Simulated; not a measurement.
Cell and atoms:

```cif
data_structure
_symmetry_space_group_name_H-M 'P 1'
_symmetry_Int_Tables_number 1
_cell_length_a 4.5690
_cell_length_b 4.5690
_cell_length_c 4.5690
_cell_angle_alpha 90.000
_cell_angle_beta 90.000
_cell_angle_gamma 90.000
_cell_volume 95.38
loop_
_atom_site_label
_atom_site_type_symbol
_atom_site_fract_x
_atom_site_fract_y
_atom_site_fract_z
_atom_site_occupancy
Be1 Be 0.25000 0.75000 0.75000 1
Be2 Be 0.25000 0.25000 0.75000 1
B1 B 0.00000 0.00000 0.00000 1
Be3 Be 0.25000 0.25000 0.25000 1
Be4 Be 0.25000 0.75000 0.25000 1
B2 B 0.00000 0.50000 0.50000 1
Be5 Be 0.75000 0.75000 0.25000 1
Be6 Be 0.75000 0.25000 0.25000 1
B3 B 0.50000 0.00000 0.50000 1
Be7 Be 0.75000 0.25000 0.75000 1
Be8 Be 0.75000 0.75000 0.75000 1
B4 B 0.50000 0.50000 0.00000 1
```

### What does this file describe?

The material is Be2B. The lattice is face-centred cubic and the space group Fm-3m (No. 225). The arrangement is known as antifluorite. The cell comprises 4 formula units: 8 Be, 4 B. Each Be atom has four B in a tetrahedral arrangement at 1.98 Å around it. Around each B lie eight Be in a cubic arrangement at 1.98 Å. The bonds build a three-dimensional framework.

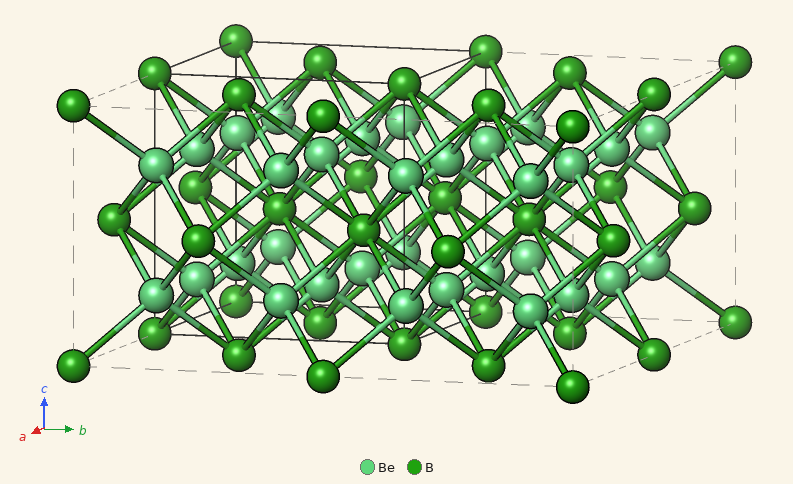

Ball-and-stick representation of a periodic structure, projected slightly off an axis. A 2×2×1 array of cells is drawn; the conventional unit cell has the solid edges.

The starting point was a structure as deposited in the Crystallography Open Database. Earlier steps of the study may have refined or changed the cell and positions. An electronic-structure calculation with the program was run on it.

Run time: the PBE single point behind this (3 atoms in its input) needed 28 s (wall time) on one thread of Arm Neoverse V1, with a peak memory of 0.31 GiB. The command was `dft run input.yaml --threads 1 --pin off --max-ram 2560MiB --backend cpu --events-out ev --progress --plain --runs-dir out`. The host was shared, and the program was a development build.
